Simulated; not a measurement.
# CoSi2 (Fm-3m): convergence test of the plane-wave cutoff

How high a cutoff does CoSi2 (Fm-3m) need? Wanted for CoSi2 (Fm-3m): a convergence test of the plane-wave cutoff.

The COD entry's cell or inner coordinates are ideal or old and differ from later refinements, so a difference from it is no clean test against experiment.

Computed with the Python package of the program. Level of theory: DFT PBEsol, plane waves, PAW.

**What is known from experiment.**

The structural value is a (111) interlayer distance of 3.088 Å, from a specular synchrotron X-ray scan along the normal of a 100-monolayer epitaxial film on Si(111) [3]. The source finds it slightly smaller than in bulk and attributes the difference to strain [3], so it should not be converted into a cubic lattice parameter. Zero-point motion and thermal expansion lengthen the spacing relative to a static lattice, by roughly 0.3 % at room temperature.

Room-temperature resistivity is 16 μΩ cm for a film of about 110 nm on silicon, sputtered and annealed at 750 °C [1], and 17 μΩ cm for a 105 nm film on Si(111) [2]. Both include defect scattering, which a phonon-limited calculation omits.

Superconducting transitions, all measured resistively, depend strongly on the sample:
- about 1.6 K, the highest value in arc-melted polycrystalline bulk [2];
- 1.54 K, 105 nm film on Si(100) [2];
- 1.15 K, 7 nm film on Si(111) [2];
- 1.09 K and 0.73 K, epitaxial films of 100 and 10 monolayers on Si(111), taken at 10 % of the normal-state resistance [3].

The first two are unusually high against the 1.2–1.4 K commonly quoted for bulk. Within each source the thinner film has the lower transition, but thickness alone does not order the combined set. The thinnest films are poor tests of a bulk electron–phonon calculation.

Sources

[1] "Thermal Transport Across Metal Silicide-Silicon Interfaces: An Experimental Comparison between Epitaxial and Non-epitaxial Interfaces" (2016, arXiv:1609.01776)
[2] "Electronic conduction and superconducting properties of CoSi$_2$ films on silicon--an unconventional superconductor with technological potential" (2024, arXiv:2401.17601)
[3] "Growth, Electronic Structure and Superconductivity of Ultrathin Epitaxial CoSi2 Films" (2021, arXiv:2101.08437)

This is context; the session makes no direct comparison.

## Step 1: Starting point

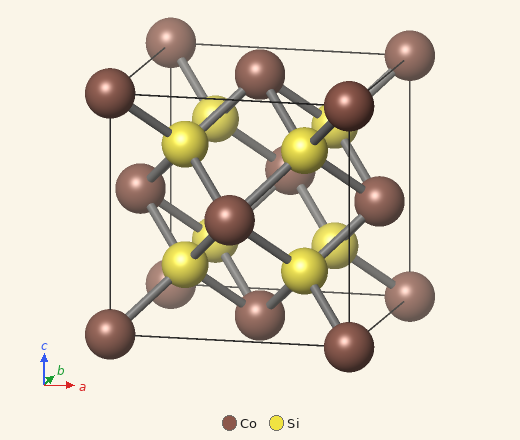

The starting structure, viewed slightly off an axis; cobalt brown, silicon yellow. The cell is the conventional one. Atoms on cell faces are repeated.

No structure file is read: the coordinates are typed or built in the script.

## Step 2: Script

ecut_cosi2.py

```python
"""Convergence of CoSi2 with the plane-wave cutoff."""

import dft as az
from tabulate import tabulate


def main() -> None:
    xtal = (
        az.Lattice.from_parameters(3.787264, 3.787264, 3.787264, alpha=60.0, beta=60.0, gamma=60.0)
        .atom("Co", (0.0, 0.0, 0.0))
        .atom("Si", (0.25, 0.25, 0.25))
        .atom("Si", (0.75, 0.75, 0.75))
        .moments(Co=2.5)
    )

    job = (
        xtal.calculation()
        .functional("PBEsol")
        .kpoints(11, 11, 11)
        .occupations("Fermi-Dirac", width=0.1)
        .spin(az.SpinTreatment.COLLINEAR)
    )

    rows = []
    for value in [250, 350, 450, 550, 650, 750]:
        report = job.basis(value).run().report
        rows.append((value, report["free_energy_ev"] / len(report["lattice"]["sites"]), report["n_iterations"], report["magnetization_mub"], report["n_pw"]))

    print(tabulate(rows, headers=["cutoff (eV)", "F/atom (eV)", "iterations", "moment (muB)", "plane waves"], floatfmt=".4f", tablefmt="simple"))

    # the last row is the reference
    for row in rows[:-1]:
        shift = 1000 * (row[1] - rows[-1][1])
        print(f"{row[0]}: {shift:+.2f} meV/atom" + ("  (within 5 meV)" if abs(shift) < 5 else ""))


if __name__ == "__main__":
    main()
```

## Step 3: The calls as engine input

The engine receives this input (first run):

```yaml
crystal:
  lattice:
    a: 3.787264
    b: 3.787264
    c: 3.787264
    alpha: 60.0
    beta: 60.0
    gamma: 60.0
  atoms:
    - { symbol: Co, position: [0.0, 0.0, 0.0] }
    - { symbol: Si, position: [0.25, 0.25, 0.25] }
    - { symbol: Si, position: [0.75, 0.75, 0.75] }
basis:
  ecutwfc: 250.0
kpoints:
  mp_grid:
    grid: [11, 11, 11]
hamiltonian:
  xc: pbesol
magnetization:
  spin_polarized: true
  per_species:
    Co: 2.5
scf:
  occupations:
    method: fermi_dirac
    width: 0.1
```

## Step 4: Running it

On the command line:

```
$ python ecut_cosi2.py
```

Standard output, cut to the lines that bear on the results:

```text
DeckWarning: basis.ecutwfc = 250 eV is below the records' recommended 420 eV, and the density's cutoff is lower with it unless basis.ecutrho_ratio is high enough to keep the records' density cutoff: compare with a run at a higher cutoff
[...]
DeckWarning: basis.ecutwfc = 350 eV is below the records' recommended 420 eV, and the density's cutoff is lower with it unless basis.ecutrho_ratio is high enough to keep the records' density cutoff: compare with a run at a higher cutoff
  cutoff (eV)    F/atom (eV)    iterations    moment (muB)    plane waves
-------------  -------------  ------------  --------------  -------------
          250     -2111.1543            12          0.0000            331
          350     -2112.5525            12          0.0000            537
          450     -2112.5754            12          0.0000            869
          550     -2112.5759            12          0.0000           1139
          650     -2112.5762            12          0.0000           1459
          750     -2112.5763            12          0.0000           1807
250: +1422.06 meV/atom
350: +23.82 meV/atom
450: +0.87 meV/atom  (within 5 meV)
550: +0.42 meV/atom  (within 5 meV)
650: +0.14 meV/atom  (within 5 meV)
```

(Warnings from the package without file and line, shortened, repeats left out.)

It took 52 s on 1 thread of Arm Neoverse V1, shared host; peak memory 0.52 GiB.

## Step 5: Inputs of later runs

The engine's inputs for some of the other runs:

Run 3, against run 1:

```diff
@@ -14 +14 @@
-  ecutwfc: 250.0
+  ecutwfc: 450.0
```

Run 4, against run 1:

```diff
@@ -14 +14 @@
-  ecutwfc: 250.0
+  ecutwfc: 550.0
```

Run 6, against run 1:

```diff
@@ -14 +14 @@
-  ecutwfc: 250.0
+  ecutwfc: 750.0
```

## Step 6: Run by run

From the records of these 6 runs:

| run | cutoff (eV) | energy from run 6 (meV/atom) | SCF cycles | CPU time (s) |
| --- | --- | --- | --- | --- |
| 1 | 250 | 1422.06 | 12 | 3.5 |
| 2 | 350 | 23.82 | 12 | 4.8 |
| 3 | 450 | 0.87 | 12 | 7 |
| 4 | 550 | 0.42 | 12 | 8.4 |
| 5 | 650 | 0.14 | 12 | 13 |
| 6 | 750 | 0.00 | 12 | 15 |

Energies are free energies F = E - TS of the smeared occupations. 

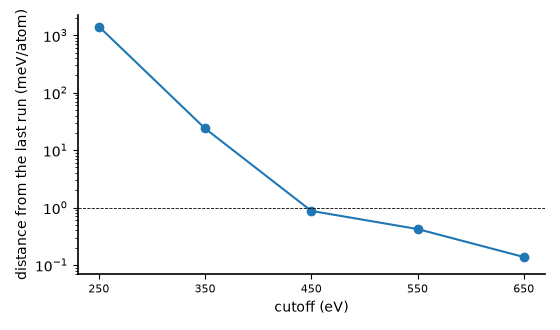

How far each run lies from the last one; the dashed line marks 1 meV/atom.

## Step 7: Outcome

| quantity | value |
| --- | --- |
| runs compared | 6 |
| last run but one, from the last | +0.14 meV/atom |
| within 5 meV/atom of the last run from | 450 |

What this shows: Runs 1, 2: each has a cutoff under the recommended one, so what rests on them isn't a property of the system. From 450 eV on it stays within 5 meV an atom of the value at 750 eV; the first row (250 eV) is off by 1422.1 meV and the last but one by 0.14 meV. The energy falls steadily, as expected when plane waves are added. The last run costs about 4.3 times the first. Reading the output:
- The SCF didn't keep the moments it started from (some shrank, vanished or turned); what is printed is the state reached.
- Of the deposited cell: the entry's cell lengths or inner coordinates differ somewhat from later room-temperature determinations.
- Shifts are counted from the last row, which is itself no proven limit. The starting moments were not kept in at least one run, so it stands on a weaker or other magnetic state than the one typed.
